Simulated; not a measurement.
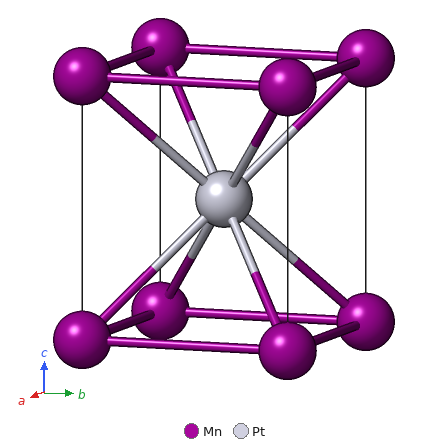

System: MnPt, space group P4/mmm (No. 123). The picture shows the cell.

The given structure:
```
CELL_PARAMETERS angstrom
2.87608 0.00000 0.00000
0.00000 2.87608 0.00000
0.00000 0.00000 3.48793
ATOMIC_POSITIONS crystal
Mn 0.00000 0.00000 0.00000
Pt 0.50000 0.50000 0.50000
```

Computed with an electronic-structure code: all atoms of one element of a crystal moved along a line, all else fixed, by plane-wave density functional theory with PAW datasets, free energies less that of the undisturbed cell; scalar-relativistic. Level: PBEsol, collinear spin.

- wave cutoff: 420 eV
- k mesh: 20×20×18
- occupations: Gaussian
- smearing width: 0.15 eV
- k shift: (0, 0, 0) (mesh steps)
- start: relaxed
- moved element: Mn
- direction: (0, 1, 0) (Cartesian unit vector)

What does the calculation give for the energy change and force along the direction (sum over moved atoms) against displacement? The displacement takes the values −0.500, −0.250, 0.000, 0.375 Å.

The energy rises on both sides of the starting structure, which is therefore the lowest of these points. The energy change is 0.6050 eV/cell at displacement −0.500 Å and 0.3551 eV/cell at 0.375 Å; the lowest computed point is at displacement 0.000 Å (0.0000 eV/cell), and no other minimum shows among the points. The force along the direction (sum over moved atoms) falls from 2.17 eV/Å at displacement −0.500 Å to −1.81 eV/Å at 0.375 Å, and changes sign near 0.00 Å.

```json
{"displacement (Å)": "-0.500", "energy change (eV/cell)": "0.6050", "force along the direction (sum over moved atoms) (eV/Å)": "2.17"}
{"displacement (Å)": "-0.250", "energy change (eV/cell)": "0.1608", "force along the direction (sum over moved atoms) (eV/Å)": "1.27"}
{"displacement (Å)": "0.000", "energy change (eV/cell)": "0.0000", "force along the direction (sum over moved atoms) (eV/Å)": "0.00"}
{"displacement (Å)": "0.375", "energy change (eV/cell)": "0.3551", "force along the direction (sum over moved atoms) (eV/Å)": "-1.81"}
```

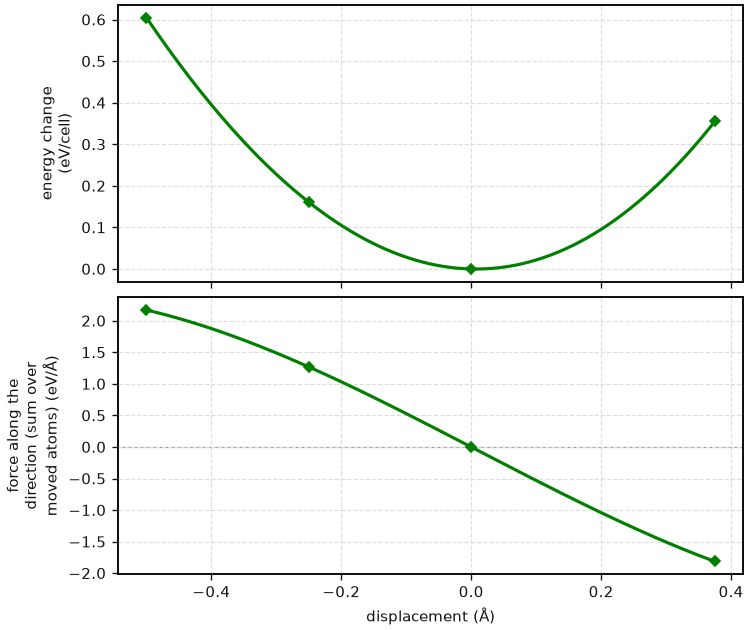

Note: state may not be the lowest.

Cost: 4 of the runs behind this (PBEsol single point; inputs of 2 atoms) took 63 s to 3.1 min of wall time each, on one thread of Intel Xeon Platinum 8488C (Sapphire Rapids). Launch command: `dft run input.yaml --threads 1 --pin off --max-ram 2560MiB --backend cpu --events-out ev --progress --plain --runs-dir out`. The hosts were shared, so the times are rough. The program was a development build.
